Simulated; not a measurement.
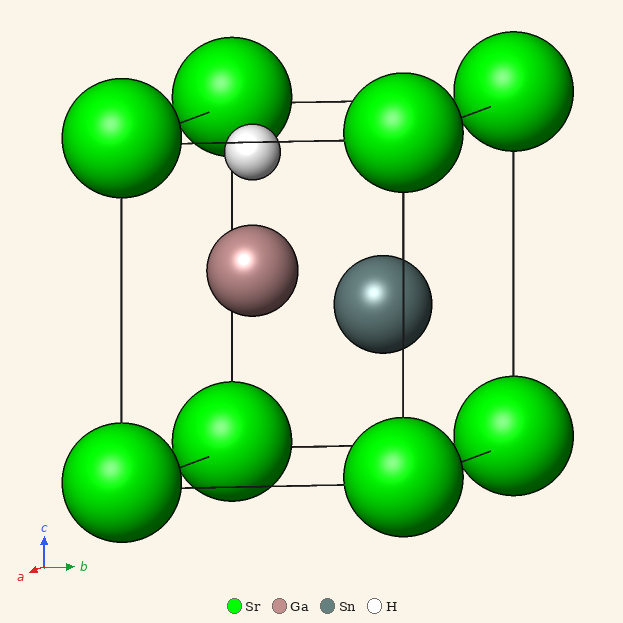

View slightly off an axis, drawn as a spheres-only model. Thin lines show the conventional unit cell, with boundary atoms drawn in all their periodic places.

Question: Which compound is drawn?

Answer: SrGaSnH. The cell holds 1 Sr, 1 Ga, 1 Sn, 1 H, counting shared atoms by their share.

Question: Which of the Bravais lattices applies?

Answer: Primitive hexagonal lattice; the crystal system is trigonal.

Question: What is the Hermann-Mauguin symbol of the space group?

Answer: P3m1 (No. 156), with Sr on 1a, Ga on 1c, Sn on 1b and H on 1c.

Starting structure: a structure as deposited in the Crystallography Open Database. The cell was then strained or its atoms displaced on purpose. It was run through an electronic-structure code as a DFT input.

Cost: the PBE single point behind this (4 atoms in its input) took 21 s of wall time on one thread (processor not recorded). The program was a development build.
